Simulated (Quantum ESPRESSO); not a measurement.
# Band-structure run of MgZnO$_{2}$

MgZnO$_{2}$ (R-3m, 4 atoms in the cell), computed with Kohn-Sham DFT of a periodic cell, r2SCAN, SG15 PBE 1.2, no spin polarisation (Quantum ESPRESSO 7.5).

The structure derives from a Materials Project entry.

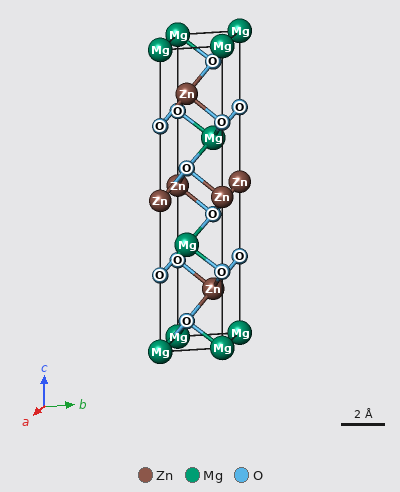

*The structure as given in the input (ball-and-stick view of the cell 3 times as large as that of the calculation, set on its symmetry axes, seen slightly off an axis).*

Near neighbours in the crystal (not all of them lie inside the picture): Zn has 6 O at 2.17 Å; Mg has 6 O at 2.12 Å; O has 3 Mg at 2.12 Å and 3 Zn at 2.17 Å.

### Input file
```
&CONTROL
  calculation = 'scf'
  prefix = 'pwscf'
  outdir = './tmp'
  pseudo_dir = './pseudo'
  tprnfor = .true.
  tstress = .true.
  disk_io = 'low'
/
&SYSTEM
  ibrav = 0
  celldm(1) = 8
  nat = 4
  ntyp = 3
  ecutwfc = 88
  nbnd = 30
  input_dft = 'r2scan'
  occupations = 'smearing'
  smearing = 'fd'
  degauss = 0.00367493
  nosym = .true.
/
&ELECTRONS
  conv_thr = 1d-08
  electron_maxstep = 120
  mixing_beta = 0.5
/
ATOMIC_SPECIES
Zn    65.3800 Zn_ONCV_PBE-1.2.upf
Mg    24.3050 Mg_ONCV_PBE-1.2.upf
O     15.9990 O_ONCV_PBE-1.2.upf
CELL_PARAMETERS alat
  0.3594764574005   0.2075438294340   1.1684342177310
 -0.3594764574005   0.2075438294340   1.1684342177310
  0.0000000000000  -0.4150876588916   1.1684342177310
ATOMIC_POSITIONS crystal
Zn     0.5000000000    0.5000000000    0.5000000000
Mg     0.0000000000    0.0000000000    0.0000000000
O      0.7470870000    0.7470870000    0.7470870000
O      0.2529130000    0.2529130000    0.2529130000
K_POINTS automatic
6 6 6 0 0 0
```

### File bands.in
```
&CONTROL
  calculation = 'bands'
  prefix = 'pwscf'
  outdir = './tmp'
  pseudo_dir = './pseudo'
  disk_io = 'low'
  verbosity = 'high'
/
&SYSTEM
  ibrav = 0
  celldm(1) = 8
  nat = 4
  ntyp = 3
  ecutwfc = 88
  nbnd = 30
  input_dft = 'r2scan'
  occupations = 'smearing'
  smearing = 'fd'
  degauss = 0.00367493
  nosym = .true.
/
&ELECTRONS
  conv_thr = 1d-08
  electron_maxstep = 120
  mixing_beta = 0.5
  diago_full_acc = .true.
  startingwfc = 'random'
/
ATOMIC_SPECIES
Zn    65.3800 Zn_ONCV_PBE-1.2.upf
Mg    24.3050 Mg_ONCV_PBE-1.2.upf
O     15.9990 O_ONCV_PBE-1.2.upf
CELL_PARAMETERS alat
  0.3594764574005   0.2075438294340   1.1684342177310
 -0.3594764574005   0.2075438294340   1.1684342177310
  0.0000000000000  -0.4150876588916   1.1684342177310
ATOMIC_POSITIONS crystal
Zn     0.5000000000    0.5000000000    0.5000000000
Mg     0.0000000000    0.0000000000    0.0000000000
O      0.7470870000    0.7470870000    0.7470870000
O      0.2529130000    0.2529130000    0.2529130000
K_POINTS crystal
60
 0.0000000000  0.0000000000  0.0000000000 1
 0.0625000000  0.0000000000  0.0000000000 1
 0.1250000000  0.0000000000  0.0000000000 1
 0.1875000000  0.0000000000  0.0000000000 1
 0.2500000000  0.0000000000  0.0000000000 1
 0.3125000000  0.0000000000  0.0000000000 1
 0.3750000000  0.0000000000  0.0000000000 1
 0.4375000000  0.0000000000  0.0000000000 1
 0.5000000000  0.0000000000  0.0000000000 1
 0.5000000000  0.0375401139 -0.0375401139 1
 0.5000000000  0.0750802277 -0.0750802277 1
 0.5000000000  0.1126203416 -0.1126203416 1
 0.5000000000  0.1501604554 -0.1501604554 1
 0.5000000000  0.1877005693 -0.1877005693 1
 0.8122994307  0.5000000000  0.1877005693 1
 0.7775994940  0.5000000000  0.2224005060 1
 0.7428995572  0.5000000000  0.2571004428 1
 0.7081996205  0.5000000000  0.2918003795 1
 0.6734996837  0.5000000000  0.3265003163 1
 0.6387997470  0.5000000000  0.3612002530 1
 0.6040998102  0.5000000000  0.3959001898 1
 0.5693998735  0.5000000000  0.4306001265 1
 0.5346999367  0.5000000000  0.4653000633 1
 0.5000000000  0.5000000000  0.5000000000 1
 0.3750000000  0.3750000000  0.3750000000 1
 0.2500000000  0.2500000000  0.2500000000 1
 0.1250000000  0.1250000000  0.1250000000 1
 0.0000000000  0.0000000000  0.0000000000 1
 0.0312591168  0.0000000000 -0.0312591168 1
 0.0625182336  0.0000000000 -0.0625182336 1
 0.0937773504  0.0000000000 -0.0937773504 1
 0.1250364671  0.0000000000 -0.1250364671 1
 0.1562955839  0.0000000000 -0.1562955839 1
 0.1875547007  0.0000000000 -0.1875547007 1
 0.2188138175  0.0000000000 -0.2188138175 1
 0.2500729343  0.0000000000 -0.2500729343 1
 0.2813320511  0.0000000000 -0.2813320511 1
 0.3125911679  0.0000000000 -0.3125911679 1
 0.3438502846  0.0000000000 -0.3438502846 1
 0.6561497154  0.3438502846  0.0000000000 1
 0.6249197723  0.3750802277  0.0000000000 1
 0.5936898292  0.4063101708  0.0000000000 1
 0.5624598861  0.4375401139  0.0000000000 1
 0.5312299431  0.4687700569  0.0000000000 1
 0.5000000000  0.5000000000  0.0000000000 1
 0.6561497154  0.6561497154  0.1877005693 1
 0.6405347438  0.6405347438  0.2189305123 1
 0.6249197723  0.6249197723  0.2501604554 1
 0.6093048008  0.6093048008  0.2813903985 1
 0.5936898292  0.5936898292  0.3126203416 1
 0.5780748577  0.5780748577  0.3438502846 1
 0.5624598861  0.5624598861  0.3750802277 1
 0.5468449146  0.5468449146  0.4063101708 1
 0.5312299431  0.5312299431  0.4375401139 1
 0.5156149715  0.5156149715  0.4687700569 1
 0.5000000000  0.5000000000  0.5000000000 1
 0.5000000000  0.0000000000  0.0000000000 1
 0.6040998102  0.1146167615  0.1146167615 1
 0.7081996205  0.2292335231  0.2292335231 1
 0.8122994307  0.3438502846  0.3438502846 1
```

Run as:
```bash
OMP_NUM_THREADS=1 mpirun -n 2 pw.x -nk 2 -in pw.in > pw.out
OMP_NUM_THREADS=1 mpirun -n 2 pw.x -nk 2 -in bands.in > bands.out
```

### Log
```
This program is part of the open-source Quantum ESPRESSO suite
     for quantum simulation of materials; please cite
         "P. Giannozzi et al., J. Phys.:Condens. Matter 21 395502 (2009);
         "P. Giannozzi et al., J. Phys.:Condens. Matter 29 465901 (2017);
         "P. Giannozzi et al., J. Chem. Phys. 152 154105 (2020);
          URL
     in publications or presentations arising from this work. More details at

     IMPORTANT: XC functional enforced from input :
     Exchange-correlation= R2SCAN
                           (   0   0   0   0   0 497 498)
     Any further DFT definition will be discarded
     Please, verify this is what you really want

     K-points division:     npool     =       2
     Subspace diagonalization in iterative solution of the eigenvalue problem:
     a serial algorithm will be used

     G-vector sticks info
     --------------------
     sticks:   dense  smooth     PW     G-vecs:    dense   smooth      PW
     Sum        1541    1541    475                29923    29923    5173

     Using Slab Decomposition

     bravais-lattice index     =            0
     lattice parameter (alat)  =       8.0000  a.u.
     unit-cell volume          =     267.7970 (a.u.)^3
     number of atoms/cell      =            4
     number of atomic types    =            3
     number of electrons       =        42.00
     number of Kohn-Sham states=           30
     kinetic-energy cutoff     =      88.0000  Ry
     charge density cutoff     =     352.0000  Ry
     scf convergence threshold =      1.0E-08
     mixing beta               =       0.5000
     number of iterations used =            8  plain     mixing
     Exchange-correlation= R2SCAN
                           (   0   0   0   0   0 497 498)

     celldm(1)=   8.000000  celldm(2)=   0.000000  celldm(3)=   0.000000
     celldm(4)=   0.000000  celldm(5)=   0.000000  celldm(6)=   0.000000

     crystal axes: (cart. coord. in units of alat)
               a(1) = (   0.359476   0.207544   1.168434 )
               a(2) = (  -0.359476   0.207544   1.168434 )
               a(3) = (   0.000000  -0.415088   1.168434 )

     reciprocal axes: (cart. coord. in units 2 pi/alat)
               b(1) = (  1.390912  0.803043  0.285282 )
               b(2) = ( -1.390912  0.803043  0.285282 )
               b(3) = (  0.000000 -1.606086  0.285282 )

     PseudoPot. # 1 for Zn read from file:
     Zn_ONCV_PBE-1.2.upf
     Pseudo is Norm-conserving, Zval = 20.0
     Generated using ONCVPSP code by D. R. Hamann
     Using radial grid of  602 points,  6 beta functions with:
                l(1) =   0
                l(2) =   0
                l(3) =   1
                l(4) =   1
                l(5) =   2
                l(6) =   2

     PseudoPot. # 2 for Mg read from file:
     Mg_ONCV_PBE-1.2.upf
     Pseudo is Norm-conserving, Zval = 10.0
     Generated using ONCVPSP code by D. R. Hamann
     Using radial grid of  602 points,  4 beta functions with:
                l(1) =   0
                l(2) =   0
                l(3) =   1
                l(4) =   1

     PseudoPot. # 3 for O  read from file:
     O_ONCV_PBE-1.2.upf
     Pseudo is Norm-conserving, Zval =  6.0
     Generated using ONCVPSP code by D. R. Hamann
     Using radial grid of  602 points,  4 beta functions with:
                l(1) =   0
                l(2) =   0
                l(3) =   1
                l(4) =   1

     atomic species   valence    mass     pseudopotential
     Zn               20.00    65.38000     Zn( 1.00)
     Mg               10.00    24.30500     Mg( 1.00)
     O                 6.00    15.99900     O ( 1.00)

     No symmetry found

   Cartesian axes

     site n.     atom                  positions (alat units)
         1        Zn     tau(   1) = (   0.0000000  -0.0000000   1.7526513  )
         2        Mg     tau(   2) = (   0.0000000   0.0000000   0.0000000  )
         3        O      tau(   3) = (  -0.0000000  -0.0000000   2.6187660  )
         4        O      tau(   4) = (   0.0000000  -0.0000000   0.8865366  )

     number of k points=   112  Fermi-Dirac smearing, width (Ry)=  0.0037

     Number of k-points >= 100: set verbosity='high' to print them.

     Dense  grid:    29923 G-vectors     FFT dimensions: (  60,  60,  60)

     WARNING: libxc functional with ID  497 depends
      on external parameters: check the user_guide of
      QE if you need to modify them or to check their
      default values.

     WARNING: libxc functional with ID  498 depends
      on external parameters: check the user_guide of
      QE if you need to modify them or to check their
      default values.

     Initial potential from superposition of free atoms

     starting charge      41.9100, renormalised to      42.0000
     Starting wfcs are random

     Self-consistent Calculation

     iteration #  1     ecut=    88.00 Ry     beta= 0.50
     Davidson diagonalization with overlap
     ethr =  1.00E-02,  avg # of iterations =  9.2

     total energy              =    -573.15048597 Ry
     estimated scf accuracy    <     240.04854711 Ry

     iteration #  2     ecut=    88.00 Ry     beta= 0.50
     Davidson diagonalization with overlap
     ethr =  1.00E-02,  avg # of iterations =  1.0

     total energy              =    -573.35908659 Ry
     estimated scf accuracy    <      51.62053365 Ry

     iteration #  3     ecut=    88.00 Ry     beta= 0.50
     Davidson diagonalization with overlap
     ethr =  1.00E-02,  avg # of iterations =  1.0

     total energy              =    -573.38444660 Ry
     estimated scf accuracy    <       3.05264030 Ry

     iteration #  4     ecut=    88.00 Ry     beta= 0.50
     Davidson diagonalization with overlap
     ethr =  7.27E-03,  avg # of iterations =  1.0

     total energy              =    -573.42515321 Ry
     estimated scf accuracy    <       0.00506107 Ry

     iteration #  5     ecut=    88.00 Ry     beta= 0.50
     Davidson diagonalization with overlap
     ethr =  1.21E-05,  avg # of iterations =  2.6

     total energy              =    -573.42558403 Ry
     estimated scf accuracy    <       0.00313287 Ry

     iteration #  6     ecut=    88.00 Ry     beta= 0.50
     Davidson diagonalization with overlap
     ethr =  7.46E-06,  avg # of iterations =  1.0

     total energy              =    -573.42558745 Ry
     estimated scf accuracy    <       0.00166255 Ry

     iteration #  7     ecut=    88.00 Ry     beta= 0.50
     Davidson diagonalization with overlap
     ethr =  3.96E-06,  avg # of iterations =  1.1

     total energy              =    -573.42558911 Ry
     estimated scf accuracy    <       0.00023537 Ry

     iteration #  8     ecut=    88.00 Ry     beta= 0.50
     Davidson diagonalization with overlap
     ethr =  5.60E-07,  avg # of iterations =  1.1

     total energy              =    -573.42558961 Ry
     estimated scf accuracy    <       0.00000579 Ry

     iteration #  9     ecut=    88.00 Ry     beta= 0.50
     Davidson diagonalization with overlap
     ethr =  1.38E-08,  avg # of iterations =  1.0

     total energy              =    -573.42558966 Ry
     estimated scf accuracy    <       0.00000049 Ry

     iteration # 10     ecut=    88.00 Ry     beta= 0.50
     Davidson diagonalization with overlap
     ethr =  1.16E-09,  avg # of iterations =  1.0

     total energy              =    -573.42558967 Ry
     estimated scf accuracy    <       0.00000004 Ry

     iteration # 11     ecut=    88.00 Ry     beta= 0.50
     Davidson diagonalization with overlap
     ethr =  9.83E-11,  avg # of iterations =  1.0

     End of self-consistent calculation

     Number of k-points >= 100: set verbosity='high' to print the bands.

     the Fermi energy is    11.4834 ev

!    total energy              =    -573.42558967 Ry
     estimated scf accuracy    <          3.9E-09 Ry
     smearing contrib. (-TS)   =      -0.00000000 Ry
     internal energy E=F+TS    =    -573.42558967 Ry

     The total energy is F=E-TS. E is the sum of the following terms:
     one-electron contribution =    -332.79442390 Ry
     hartree contribution      =     179.93190422 Ry
     xc contribution           =     -65.18607246 Ry
     ewald contribution        =    -355.37699752 Ry

     convergence has been achieved in  11 iterations

     Forces acting on atoms (cartesian axes, Ry/au):

     atom    1 type  1   force =    -0.00000004   -0.00000004   -0.00000102
     atom    2 type  2   force =    -0.00000000    0.00000002    0.00000220
     atom    3 type  3   force =     0.00000000   -0.00000000    0.00929976
     atom    4 type  3   force =     0.00000003    0.00000002   -0.00930093

     Total force =     0.013153     Total SCF correction =     0.000062

     Computing stress (Cartesian axis) and pressure

          total   stress  (Ry/bohr**3)                   (kbar)     P=      -63.93
  -0.00043798  -0.00000000   0.00000000          -64.43       -0.00        0.00
  -0.00000000  -0.00043798  -0.00000000           -0.00      -64.43       -0.00
   0.00000000  -0.00000000  -0.00042788            0.00       -0.00      -62.94

=------------------------------------------------------------------------------=
   JOB DONE.
=------------------------------------------------------------------------------=
```

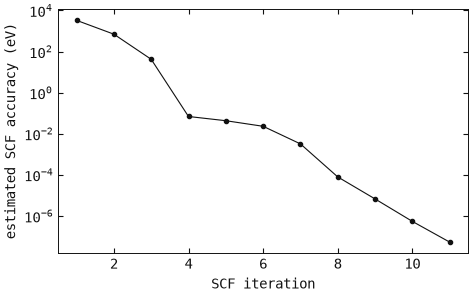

*Convergence of the self-consistent field: estimated SCF accuracy against the iteration.*

The field takes 11 iterations in all.

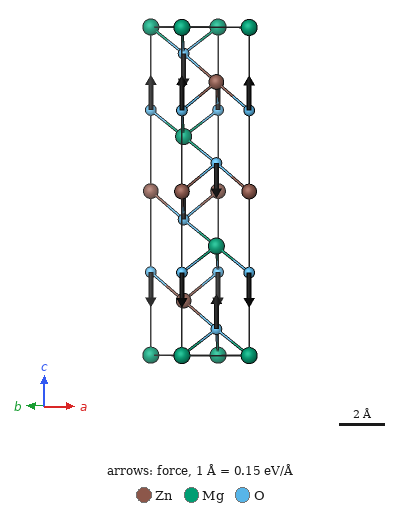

*Forces on the atoms as black arrows (ball-and-stick view of the cell 3 times as large as that of the calculation, set on its symmetry axes, seen at an oblique angle).*

The largest act on O3, O4 (0.24 eV/Å). Atoms are counted from 1 in the order of the input and aren't labelled in the picture. The geometry is not a stationary point of this energy.

### Key numbers

| quantity | value |
| --- | --- |
| outcome | converged |
| space group (tolerance 0.01 Å) | R-3m (166) |
| electrons treated | 42 |
| free energy | −7801.8526 eV |
| Fermi energy of the self-consistent step | 11.483 eV |
| gap on the k-point mesh | 3.06 eV |
| gap on the band path | 3.06 eV |
| pressure | −6.39 GPa |
| largest force (length of the vector) | 0.239 eV/Å |
| hardware | 2 threads of Intel Xeon (Sapphire Rapids), 32 GiB of memory available, shared host |
| wall time | 12 min (CPU time 24 min) |
| peak memory | 0.44 GiB |

### Remarks

Further notes kept with the run: potentials made for another functional. Points of doubt noted for this run: potentials made for another functional. The cell is under a tension of 6.4 GPa at this level, so it is not at its equilibrium volume.
